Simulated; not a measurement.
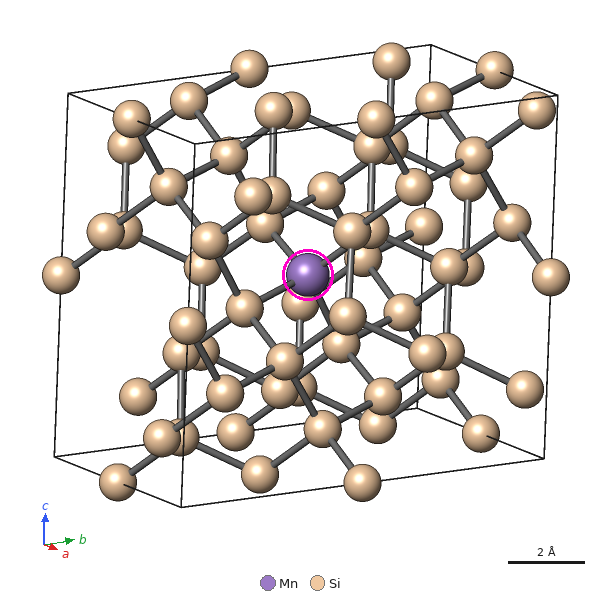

Figure: ball-and-stick view slightly off an axis. One supercell is outlined, and atoms on its boundary appear in each equivalent place. The host is Si, in a cell of 48 sites, and the cell carries a charge of -1. A ring marks the defect's site.

Identify the point defect.

Manganese on a silicon site (a substitutional impurity). It is bonded to four Si in a tetrahedral arrangement at about 2.4 Å.

Electronic-structure method: DFT PBE, scalar-relativistic, plane waves, PAW. Parameters: a 420 eV plane-wave basis, k-points on a 2×2×2 grid, Gaussian smearing of 0.02 eV, collinear spins.

Is there a net spin in the supercell?

Yes, a net moment of 4.0 μB per cell in this solution, though bands are partly filled on the k-mesh, so it needn't be a moment of the defect.

The atoms were relaxed in the host's cell with the program, DFT PBE, scalar-relativistic, plane waves, PAW.

A run of the PBE relaxation behind this (48 atoms in its input) took 66 s (wall time) on 4 threads of Arm Neoverse V2, with a peak memory of 2.9 GiB. The machine was shared, so the time is rough. The program was a development build.
